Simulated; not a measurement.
A structure file:

```yaml
crystal:
  lattice:
    - [6.39921, 0.00000, 0.00000]
    - [0.00000, 3.69458, 0.00000]
    - [-2.13307, 0.00000, 3.01661]
  atoms:
    - { symbol: Zr, position: [0.98239, 0.00000, 0.99319] }
    - { symbol: S, position: [0.51752, 0.00000, 0.50681] }
    - { symbol: Zr, position: [0.48239, 0.50000, 0.99319] }
    - { symbol: S, position: [0.01752, 0.50000, 0.50681] }
```

> Interpret the file: composition, symmetry and coordination.

Formula: ZrS. It is base-centred monoclinic, space group Cm (No. 8). The cell has 4 atoms, namely 2 Zr, 2 S. Around each Zr lie six S in a distorted octahedral arrangement at 2.43 to 2.80 Å. Around each S lie six Zr in a distorted octahedral arrangement at 2.43 to 2.80 Å. Not all metal-metal contacts are counted. The bonds build a three-dimensional framework.

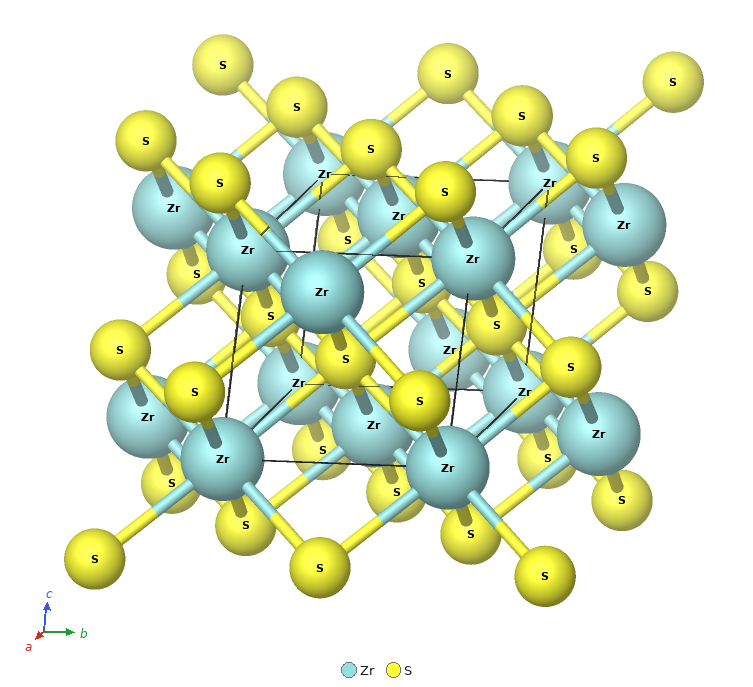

Ball-and-stick representation of a periodic structure, projected slightly off an axis. The parallelepiped is the conventional unit cell. Neighbours across the faces are drawn wherever a bond reaches them. Colours: zirconium light teal, sulfur yellow.

Starting structure: a structure as deposited in the Crystallography Open Database. The cell was then strained or its atoms displaced on purpose. A calculation with the program used it as input.

At this level of theory the run's own cell isn't at rest (force components up to 1.2 eV/Å), so its distances can differ from those at equilibrium, the more so the softer the solid.

Timing: the r2SCAN single point behind this (4 atoms in its input) needed 34 s on 2 threads of Intel Xeon 6975P-C (Granite Rapids), with a peak memory of 1.1 GiB. Launch command: `dft run input.yaml --threads 2 --pin off --max-ram 5120MiB --backend cpu --events-out ev --progress --plain --runs-dir out`. The host was shared, and the program was a development build.
